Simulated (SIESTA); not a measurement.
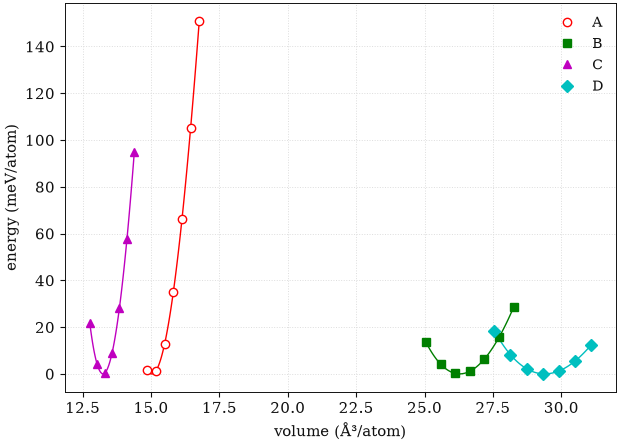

Plotted: energy against volume, with one curve for each element, for Pb, Pt, Ru and Sb (all in space group P6_3/mmc (No. 194)). The labels are replaced by letters.

Calculation (SIESTA 5.4.2): DFT in numerical atomic orbitals with pseudopotentials, no spin polarisation; energies at scaled volumes of the given cell, shape and fractions fixed, counted from the fit's minimum, third-order Birch-Murnaghan fit. Level: LDA.

occupations Fermi–Dirac; smearing width 0.05 eV; potentials PseudoDojo 0.4 standard, converted to PSML, two zetas on semicore shells.

### Which letter stands for which compound?

A: Pt; B: Sb; C: Ru; D: Pb.

Keep in mind: mulliken charges of long orbitals; short basis over semicore shells (Pt); spin-orbit coupling left out, heavy elements (Pt, Pb); the atomic fractions, and in a volume scan the shape, are frozen while scaling, which makes layered, chain and framework solids too stiff.

Timing: 4 timed runs behind this (LDA equation of state; inputs of 2 atoms) took 2.1 to 6.7 min of wall time each, on one thread of various Arm Neoverse and Intel Xeon processors. The hosts were shared with other jobs, which can slow a run.
